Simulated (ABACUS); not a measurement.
## Energy of SiC along an even scaling of the cell

System: SiC (F-43m, 2 atoms in the cell).
Method: Kohn-Sham DFT of a periodic cell, PBEsol, PseudoDojo NC SR 0.4.1 PBEsol standard, no spin polarisation (ABACUS 3.10.1).

The 7 runs differ only in the geometry, by an even scaling of the cell at fixed fractional positions. The structure derives from an entry of the Crystallography Open Database.

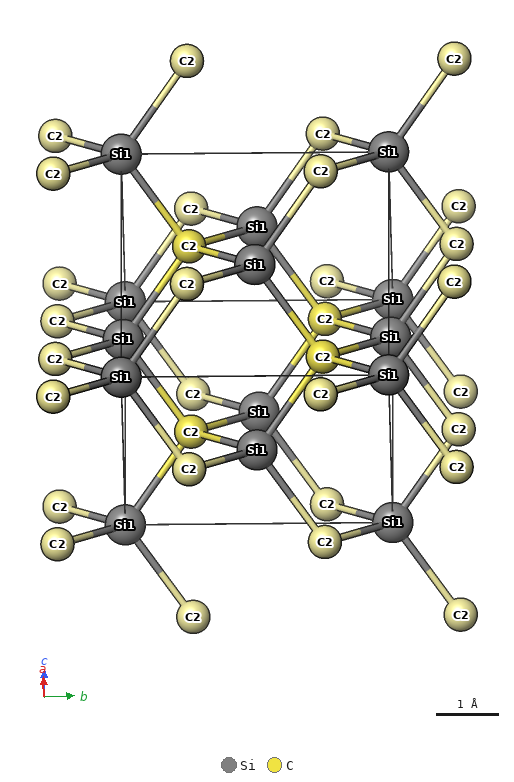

Figure 1. The structure of run 4 (ball-and-stick view of the cell 4 times as large as that of the calculation, set on its symmetry axes, seen at an oblique angle; neighbours outside the cell are drawn fainter; atoms are numbered from 1 in the order of the input). An atom can appear more than once, as a periodic image.

### Input file of run 4
```
INPUT_PARAMETERS
suffix              SiC
calculation         scf
basis_type          pw
pseudo_dir          ./
symmetry            1
dft_functional      pbesol
ecutwfc             82
pseudo_rcut         7
nspin               1
nbands              8
ks_solver           dav
smearing_method     fd
smearing_sigma      0.00367493
scf_thr             1e-08
scf_nmax            100
mixing_type         broyden
mixing_beta         0.7
cal_force           1
cal_stress          1
kpar                4
```

### File STRU of run 4
```
ATOMIC_SPECIES
Si 28.0850 Si.upf
C 12.0110 C.upf

LATTICE_CONSTANT
1.8897261246

LATTICE_VECTORS
0.0000000000 2.1790000000 2.1790000000
2.1790000000 0.0000000000 2.1790000000
2.1790000000 2.1790000000 0.0000000000

ATOMIC_POSITIONS
Direct

Si
0.0
1
0.0000000000 0.0000000000 0.0000000000 1 1 1

C
0.0
1
0.7500000000 0.7500000000 0.7500000000 1 1 1
```

### File KPT of run 4
```
K_POINTS
0
Gamma
10 10 10 0 0 0
```

Command:
```bash
OMP_NUM_THREADS=1 mpirun -np 4 abacus > log
```

Run 2 differs from it as follows:
```diff
-0.0000000000 2.1790000000 2.1790000000
-2.1790000000 0.0000000000 2.1790000000
-2.1790000000 2.1790000000 0.0000000000
+0.0000000000 2.1495504440 2.1495504440
+2.1495504440 0.0000000000 2.1495504440
+2.1495504440 2.1495504440 0.0000000000
```

### Results, with one run withheld

| run | volume per atom (Å³) | free energy per atom, from the lowest run given (meV) | pressure (GPa) | gap on the mesh (eV) |
| --- | --- | --- | --- | --- |
| 1 | 9.725 | 28.03 | 15.21 | 1.18 |
| 2 | 9.932 | ? | ? | ? |
| 3 | 10.139 | 2.85 | 4.49 | 1.22 |
| 4 | 10.346 | 0.00 | −0.14 | 1.24 |
| 5 | 10.553 | 2.85 | −4.34 | 1.26 |
| 6 | 10.760 | 10.86 | −8.14 | 1.27 |
| 7 | 10.967 | 23.56 | −11.60 | 1.29 |

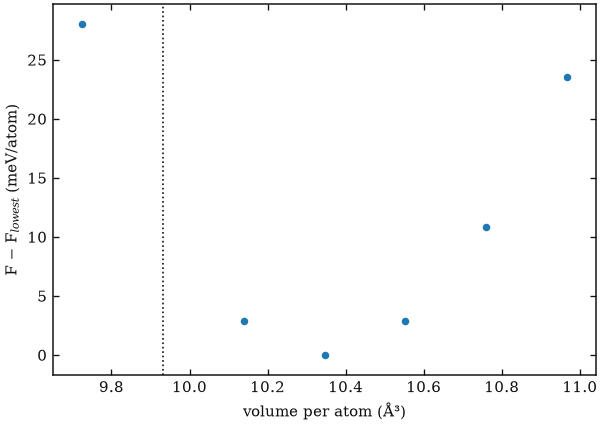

Figure 2. Free energy per atom of the runs given; the dotted line marks run 2.

Estimate the energy of run 2 from the others.

A cubic polynomial in V^(−2/3) (the Birch–Murnaghan form), fitted to the 6 runs given, misses them by under 0.01 meV per atom. With x = V^(−2/3) − 0.20986 Å⁻², it reads F = 0.2311 − 576.08 x + 3.6087e+05 x² − 1.0577e+05 x³ (meV per atom). At run 2 it gives 11.98 meV per atom, and the run itself gives 11.98. The slope of the fit gives a pressure −dF/dV of 9.66 GPa there, and the run prints 9.59 GPa. The two needn't agree exactly: the fit is approximate, and the printed stress carries an error of its own. The fit has its minimum at 10.343 Å³ per atom, where V d²F/dV² gives 220 GPa: the bulk modulus at this level, since symmetry fixes the shape and the positions. The gap on the mesh goes, without turning, from 1.18 eV in run 1 to 1.29 eV in run 7; run 2 has 1.20 eV. These are gaps of this functional on this mesh, which can miss the band edges; they aren't the measured gap.

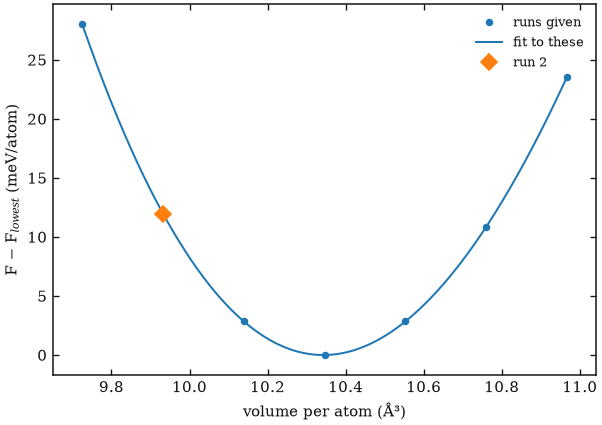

Figure 3. The fit and the withheld run.

### Some lines of the output (run 2)
```
[...]
                          Volume (Bohr^3) = 134.051
                             Volume (A^3) = 19.8643
 E_Fermi        0.7451234574         10.1379247337
 E_Fermi        0.8028006360         10.9226630073
 E_Fermi        0.7748334449         10.5421498510
 E_Fermi        0.7772029892         10.5743891555
 E_Fermi        0.7778025672         10.5825468324
 E_Fermi        0.7777684047         10.5820820289
 E_KS(sigma->0) -20.5104917368       -279.0595564025
 E_Fermi        0.7777779777         10.5822122760
 final etot is -279.05955644 eV
 EFERMI = 10.582212276 eV
 TOTAL-PRESSURE: 95.878963 KBAR
 !FINAL_ETOT_IS -279.0595564388070216 eV
```

Time and hardware: 7 timed runs behind this (PBEsol equation of state; inputs of 2 atoms) needed 2.3 to 3 s of wall time each (median 2.4 s), on 4 MPI ranks of Intel Xeon 6975P-C (Granite Rapids). The hosts were shared with other jobs, which can slow a run.
